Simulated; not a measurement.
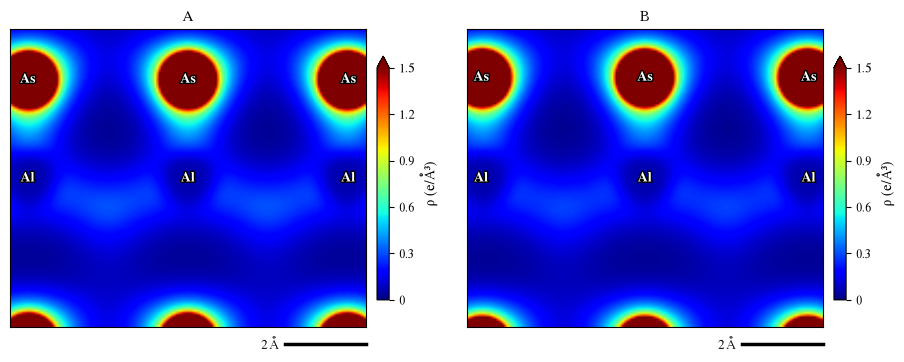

AlAs. The valence charge density (pseudo) of two cells that differ in size, on the (010) plane of each (indices in the axes of the calculation cell), at one length scale and on one colour scale: B has 23.5 Å³ an atom and A 22.1.

The calculation used DFT PBE, scalar-relativistic, plane waves, PAW.

The larger cell:

```yaml
crystal:
  lattice:
    - [4.04170, 0.00000, 0.00000]
    - [-2.02085, 3.50022, 0.00000]
    - [0.00000, 0.00000, 6.64093]
  atoms:
    - { symbol: Al, position: [0.33333, 0.66667, 0.00069] }
    - { symbol: Al, position: [0.66667, 0.33333, 0.50069] }
    - { symbol: As, position: [0.33333, 0.66667, 0.37531] }
    - { symbol: As, position: [0.66667, 0.33333, 0.87531] }
```

The smaller cell: a = 3.957 Å, b = 3.957 Å, c = 6.511 Å, α = 90.00°, β = 90.00°, γ = 120.00°.

**What does the compression do to the bonding and the properties?**

From the larger cell to the smaller, Al–As goes from 2.49 to 2.44 Å, and the density at its midpoint from 0.46 to 0.49 e/Å³; the pressure goes from 0.0 to 4.8 GPa; the Kohn–Sham gap goes from 1.7 eV to 1.8 eV.

Wall-clock times with 4 atoms in the input: PBE fixed-volume relaxation, 18 s; PBE cell relaxation, 24 s. They ran on one thread of Arm Neoverse V2. Each time covers all that its run computed. The hosts were shared with other jobs. The program was a development build.
